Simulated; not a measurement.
## AlNi: 5 runs along one coordinate

System: AlNi (2 atoms in the cell).
Method: DFT PBEsol, scalar-relativistic, plane waves, PAW, no spin polarisation.

The 5 runs differ only in the geometry, by a strain of the cell at fixed fractional positions. Against run 3, the strain is εxx = η, εyy = η and εzz = η. The structure derives from a Materials Project entry.

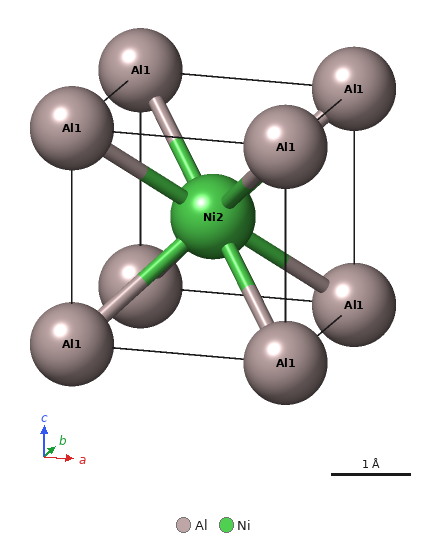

Figure 1. The structure of run 3 (ball-and-stick view of the cell of the calculation, seen slightly off an axis; atoms are numbered from 1 in the order of the input).

### Input of run 3
```yaml
crystal:
  lattice:
    - [2.0128092461, -2.0128092461, 0.0]
    - [2.0128092461, 2.0128092461, 0.0]
    - [0.0, 0.0, 2.8487781784]
  atoms:
    - { symbol: Al, position: [0.0, 0.0, 0.0] }
    - { symbol: Ni, position: [0.5, 0.5, 0.5] }
basis:
  ecutwfc: 420
kpoints:
  mp_grid: { grid: [16, 16, 14] }
hamiltonian:
  xc: pbesol
scf:
  occupations: { method: fermi_dirac, width: 0.15 }
output:
  eigenvalues: true
phonons:
  method: dfpt
  eigenvectors: true
```

Command:
```bash
dft run input.yaml --threads 1 --pin off --max-ram 3072MiB --backend cpu --events-out ev --progress --plain --runs-dir out
```

Lattice vectors (Å) and fractional positions of run 3:
```
   2.012809   -2.012809    0.000000
   2.012809    2.012809    0.000000
   0.000000    0.000000    2.848778
Al  0.000000  0.000000  0.000000
Ni  0.500000  0.500000  0.500000
```

Run 4 differs from it as follows:
```diff
-    - [2.0128092461, -2.0128092461, 0.0]
-    - [2.0128092461, 2.0128092461, 0.0]
-    - [0.0, 0.0, 2.8487781784]
+    - [2.0240845335, -2.0240834526, 0.0]
+    - [2.0240845335, 2.0240834526, 0.0]
+    - [0.0, 0.0, 2.8647504677]
```

### Results, with one run withheld

| run | strain parameter η (%) | free energy per atom, from the lowest run given (meV) |
| --- | --- | --- |
| 1 | −1.1636 | 15.84 |
| 2 | −0.1148 | 0.82 |
| 3 | 0.0000 | 0.00 |
| 4 | 0.5613 | ? |
| 5 | 1.2284 | 0.65 |

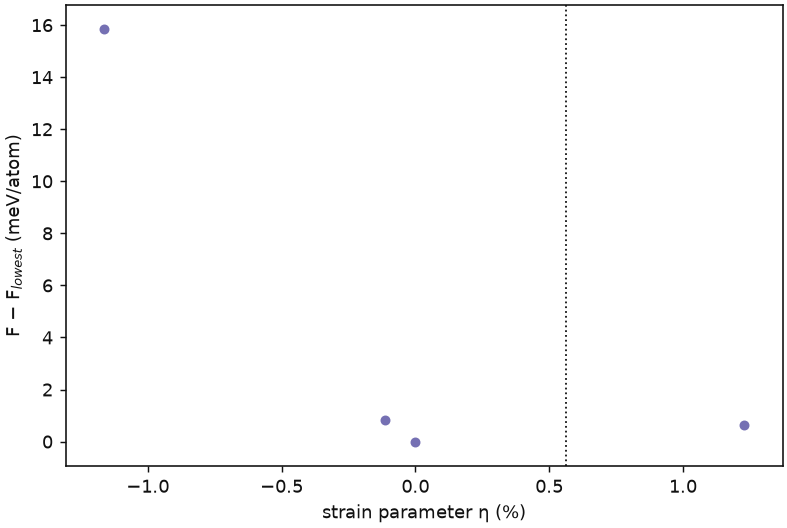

Figure 2. Free energy per atom of the runs given; the dotted line marks run 4.

Fit the runs given and predict run 4.

A quadratic polynomial in the coordinate, fitted to the 4 runs given, misses them by at most 0.02 meV per atom. With x = η + 0.0125, it reads F = 0.069674 − 6.8816 x + 5.9229 x² (meV per atom). At run 4 it gives −1.93 meV per atom, and the run itself gives −1.79. The fit has its minimum at η = 0.5684 %.

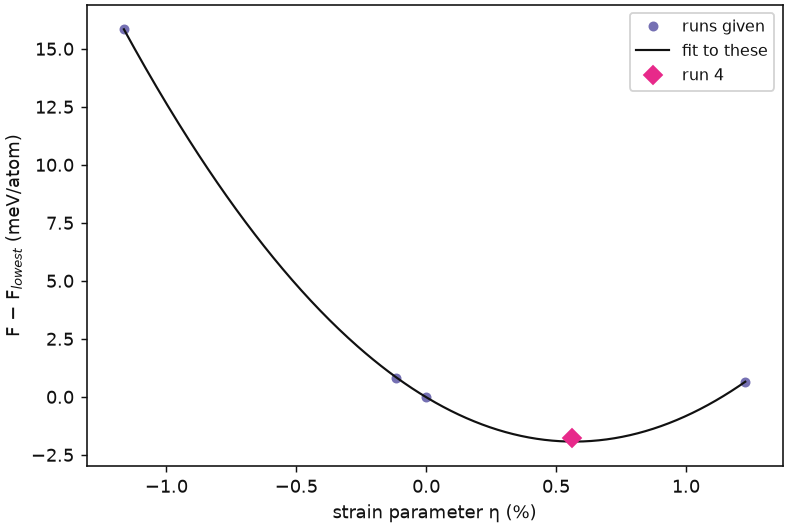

Figure 3. The fit and the withheld run.

### Output, shortened to warnings, some set-up lines, iterations and results (run 4)
```
Warning: crystal.lattice, of which some number shows no typed digit to judge by, misses the space group found at crystal.symmetry.tolerance 1.0e-5 by more than rounding, which is why this is a warning: the operation that it misses by the most changes a squared length by the fraction 1.07e-6, and from 1e-6 on that is taken for a strain and not for rounding. The run uses the lattice that is a …
Basis set: ecut = 420 eV, 461 PW (Γ), exchange–correlation on 40×40×40 points (8 copies of the dense FFT grid, shifted against one another)
Symmetry: 16 space group operations
k-points: 584 of 3584 (irreducible under 8 space group operations)
Initial density: superposition of atomic densities (neutral atoms: chi_scale 0, normalization atom), corrected by the library's trained network
[...]
SCF iter   1: F=—  HF=-6330.902290 eV  |F-HF|=—  |Δ(HF+E_count)|=         —  Δρ=2.07e-2  dr2=5.99e-2  ethr=1.77e-3  ⟨swp⟩=4.4  Hψ=39349  notcnv=0
SCF iter   2: F=—  HF=-6330.895398 eV  |F-HF|=—  |Δ(HF+E_count)|=   6.89e-3  Δρ=7.59e-3  dr2=9.29e-3  ethr=2.85e-4  ⟨swp⟩=1.7  Hψ=14101  notcnv=0  defer=3
SCF iter   3: F=—  HF=-6330.894333 eV  |F-HF|=—  |Δ(HF+E_count)|=   1.07e-3  Δρ=1.19e-3  dr2=2.49e-4  ethr=4.42e-5  ⟨swp⟩=1.0  Hψ=8762  notcnv=0  defer=3
SCF iter   4: F=—  HF=-6330.894301 eV  |F-HF|=—  |Δ(HF+E_count)|=   3.17e-5  Δρ=8.49e-5  dr2=3.71e-7  ethr=1.18e-6  ⟨swp⟩=1.2  Hψ=8974  notcnv=0  defer=3
SCF iter   5: F=—  HF=-6330.894307 eV  |F-HF|=—  |Δ(HF+E_count)|=   6.52e-6  Δρ=7.31e-6  dr2=6.83e-9  ethr=1.77e-9  ⟨swp⟩=2.0  Hψ=14802  notcnv=0  defer=3
SCF iter   6: F=—  HF=-6330.894307 eV  |F-HF|=—  |Δ(HF+E_count)|=   1.45e-9  Δρ=1.52e-6  dr2=2.91e-10  ethr=3.25e-11  ⟨swp⟩=1.1  Hψ=9030  notcnv=0  defer=3
SCF iter   7: F=-6330.894307 eV  HF=-6330.894307 eV  |F-HF|=4.55e-12  |Δ(HF+E_count)|=  4.91e-11  Δρ=2.45e-7  dr2=7.46e-12  ethr=1.00e-12  ⟨swp⟩=4.2  Hψ=39761  notcnv=0
SCF 1 converged in 7 iterations: F = -6330.894307 eV  dr2 = 7.46e-12
DFPT response loops at Γ: preconditioner auto → Kerker (q_TF=auto, 2.678 Å⁻¹) (partly filled bands, converged f_vac=0.000); β = 1.00, the filter's whole step (`scf.mixing.beta` (0.50) is not read by the response loops under this deck's `scf.mixing.preconditioner`; to damp them name `kerker` or …
SCF converged after 7 iterations
Free energy (F): -6330.894307 eV
Harris-Foulkes:  -6330.894307 eV  (|F-HF|=4.55e-12)
Internal energy: -6330.831765 eV  (E = F + TS)
E sigma→0 (E₀):  -6330.863036 eV
Entropy (-TS):   -0.062542 eV (-31.271 meV/atom)
Fermi energy:    14.192082 eV
--- Per-component energies (eV) ---
  E_band       = -332.115938
  E_kinetic    = 312.050782
  E_local      = -4420.056228  (includes V_loc(G=0)·N_el)
  E_nonlocal   = 648.623608
  E_hartree    = 1900.530331
  E_xc         = -125.895167
  E_vxc        = -141.125615  (∫ρ·V_xc dr)
  E_paw        = -2052.700745  (= ΣΔE_a)
  E_vpaw       = -532.669773  (= ΣTr[D̂ρ^β])
  E_aug_tail   = 0.000394  (compensation charges beyond the density's cutoff)
  E_ewald      = -2593.601167
  E_core_change = 0.216428  (= ΣΔE_core)
  E_smearing   = -0.062542  (= −TS)
  E_closure    = -0.000000  (closes the sum)
  Σ components = -6330.894307   (vs F -6330.894307, Δ=0.00e0)
--- Phonons (Γ-DFPT): 4 representative perturbations + reference, on 584 of 3584 k-points (Σ response iterations 12) ---
  k mesh reduced under 8 symmetry operations, with k and −k counted as one. Each operation leaves every solved displacement unchanged or reverses it
  ASR residual: 5.439e-4 → 0.000e0 eV/Å²; symmetrization residual: 5.221e-7 eV/Å²
  ASR residual per site (eV/Å²): 7.56e-5 5.44e-4
  Γ frequencies (cm⁻¹): 0.00 0.00 0.00 302.00 302.00 302.09
  non-analytic LO–TO correction: not included (Born effective charges unavailable; polar crystals: no LO–TO splitting at Γ)
```

Notes: Results are sensitive to the k-point mesh. The run has no spin polarisation, so a magnetic state may lie lower.

Time and hardware: 5 timed runs behind this (PBEsol phonon) needed 36 to 37 s of wall time each (median 36 s), on one thread of Intel Xeon 6975P-C (Granite Rapids). The hosts were shared with other jobs. The program was a development build.
